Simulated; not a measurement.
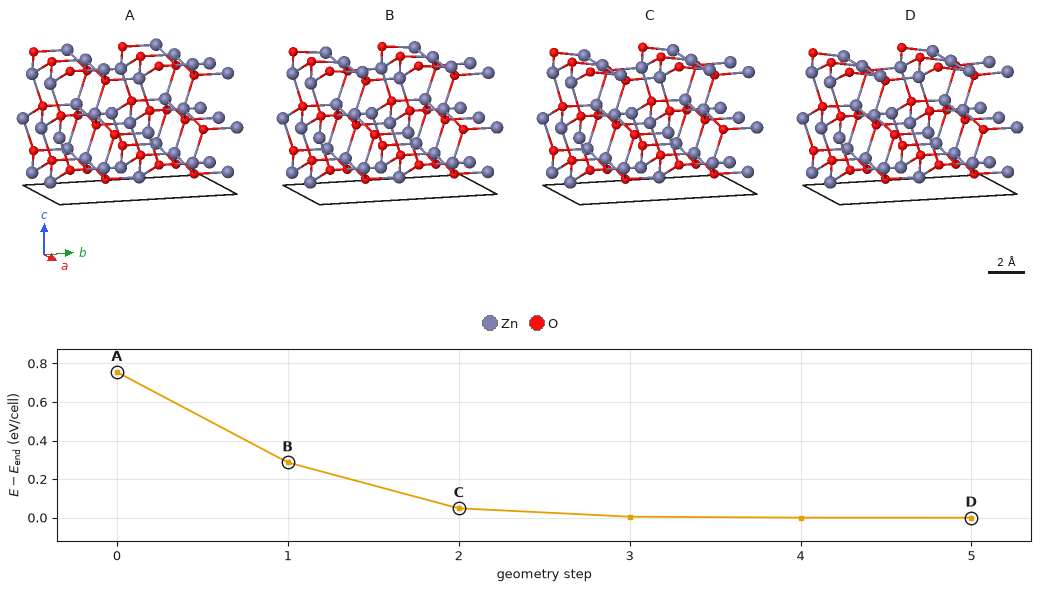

Frames of a constrained relaxation of a slab of composition ZnO (cut from the P6_3mc phase), marked on the history of the run. Style: ball-and-stick. Shown: the 1 × 2 repeat of the cell, outlined in the plane, without the vacuum (origin shifted), slightly off an axis.

Case: clean slab, lower planes held. The slab is the (1 0 0) face of ZnO. 12 atoms are held fixed.

All numbers below come from an electronic-structure code, DFT PBE, scalar-relativistic, plane waves, PAW. (plane-wave cutoff 420 eV; k-point mesh 3 × 3 × 1; occupations gaussian; smearing width 0.05 eV; no spin polarisation; dipole correction; atoms relaxed in a fixed cell; force threshold 0.03 eV/Å; at most 70 steps)

Describe the path.

Over 5 geometry steps the energy falls by 0.755 eV per cell of the calculation. Largest force component left free by the constraints: 1.4 eV/Å at the start, 0.023 eV/Å at the end. The largest moves, 0.42 Å, are those of Zn atoms. Largest moves by element: Zn 0.42 Å, O 0.07 Å. The lattice vectors keep their values. Among the contacts that change: O–Zn 2.007 → 1.863 Å, O–Zn 1.999 → 2.103 Å, O–Zn 1.999 → 1.931 Å, O–Zn 1.999 → 2.061 Å. Among the angles between lasting bonds that change: Zn–O–Zn 110.3° → 99.0°, O–Zn–O 108.7° → 118.6°, Zn–O–Zn 108.7° → 114.7°. From step 0 to 1: Zn atoms move most (0.17 Å), energy −0.469 eV per cell of the calculation. From step 1 to 2: Zn atoms move most (0.19 Å), energy −0.238 eV per cell of the calculation. From step 2 to 5: Zn atoms move most (0.07 Å), energy −48.7 meV per cell of the calculation.

```json
{"step": "0", "E − E(0), meV/atom": "0.00", "largest force component, eV/Å": "1.3756"}
{"step": "1", "E − E(0), meV/atom": "-19.53", "largest force component, eV/Å": "0.8349"}
{"step": "2", "E − E(0), meV/atom": "-29.45", "largest force component, eV/Å": "0.6813"}
{"step": "3", "E − E(0), meV/atom": "-31.26", "largest force component, eV/Å": "0.1414"}
{"step": "4", "E − E(0), meV/atom": "-31.47", "largest force component, eV/Å": "0.0310"}
{"step": "5", "E − E(0), meV/atom": "-31.48", "largest force component, eV/Å": "0.0225"}
```

Run time: a run of the PBE relaxation behind this (24 atoms in its input) took 99 s on 4 threads of Arm Neoverse V2, with a peak memory of 1.9 GiB. Launch command: `dft run input.yaml --threads 4 --pin off --max-ram 10240MiB --backend cpu --events-out ev --progress --plain --runs-dir out`. The host was shared with other jobs. The program was a development build.
